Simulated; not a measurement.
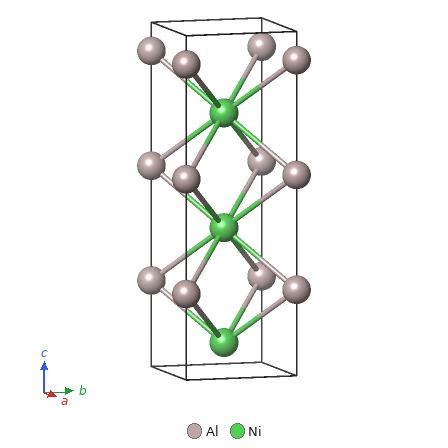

System: AlNi, space group Pm-3m (No. 221). The picture shows the cell.

Starting cell:
```xyz
6
Lattice="0.0000 -2.8622 0.0000 0.0000 0.0000 -2.8622 8.5865 0.0000 0.0000" Properties=species:S:1:pos:R:3 pbc="T T T"
Al    2.1465   -2.8622    0.0000
Al    5.0086   -2.8622    0.0000
Al    7.8708   -2.8622    0.0000
Ni    0.7154   -1.4311   -1.4311
Ni    3.5776   -1.4311   -1.4311
Ni    6.4397   -1.4311   -1.4311
```

Method: rigid slide of a crystal across a plane by tilting cell vector c, one fault a cell, unrelaxed, by plane-wave density functional theory with PAW datasets, free energies less that of the undisturbed cell; scalar-relativistic. Level: PBEsol, no spin polarisation.

- wave cutoff: 420 eV
- k mesh: 20×20×7
- occupations: Gaussian
- smearing width: 0.15 eV
- k shift: (0, 0, 0) (mesh steps)
- start: relaxed
- height of the cut: 0 (fraction of cell vector c)
- slip vector: (1, 0) (multiples of cell vectors a and b)

The points at slip 0.6 and 0.8 follow from computed ones by symmetry.

Predict the fault energy against slip. The slip takes the values 0.0, 0.1, 0.2, 0.4, 0.6, 0.8.

The highest fault energy among the points, a lower bound to the barrier to rigid slip along this vector, is 3210 mJ/m² at slip 0.4; no local minimum, hence no metastable fault, shows among the points.

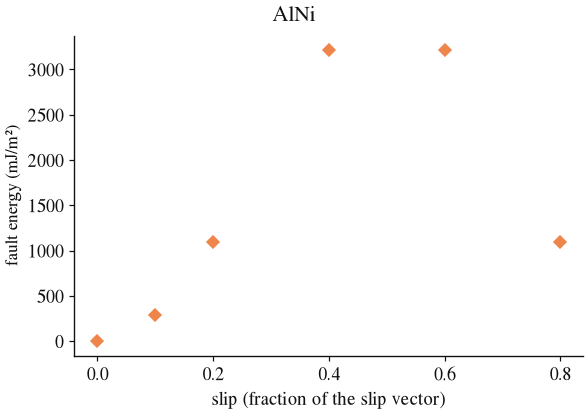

Note: no spin polarisation, a magnetic state may lie lower.

Timing: 3 of the runs behind this (PBEsol single point; inputs of 6 atoms) needed 14 to 77 s of wall time each, on 2 threads of Intel Xeon Platinum 8375C (Ice Lake). Launch command: `dft run input.yaml --threads 2 --pin off --max-ram 5120MiB --backend cpu --events-out ev --progress --plain --runs-dir out`. The hosts were shared with other jobs. The program was a development build.
